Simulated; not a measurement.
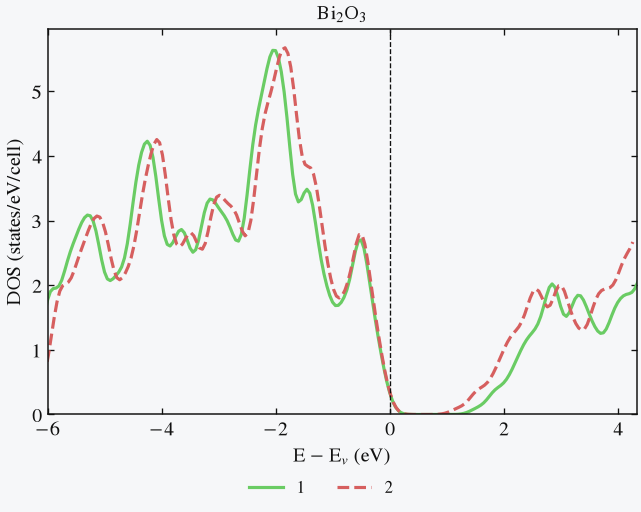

Total densities of states of Bi2O3, space group P-3m1 (No. 164), 5 atoms in the cell, by two methods on the same cell. The curves are built from the levels of the k mesh with Gaussians 0.3 eV wide, which also blur the band edges. Each is counted from its own valence-band top.

**Which curve is which? The methods: r2SCAN, PBE.**

1 is r2SCAN; 2 is PBE. r2SCAN gives a gap of 1.48 eV and PBE gives a gap of 1.13 eV.

Settings. r2SCAN: DFT, r2SCAN, plane waves, PAW, no spin polarisation, 12×12×4 k mesh, 500 eV cutoff. PBE: DFT, PBE, plane waves, PAW, no spin polarisation, 12×12×4 k mesh, 420 eV cutoff.

Spin-orbit coupling is left out, which matters for Bi.

Timing: of two timed runs behind this (inputs of 5 atoms), the shorter needed 2.5 s of wall time and the longer 7 s, on 4 threads of Arm Neoverse V1. The hosts were shared with other jobs. The program was a development build.
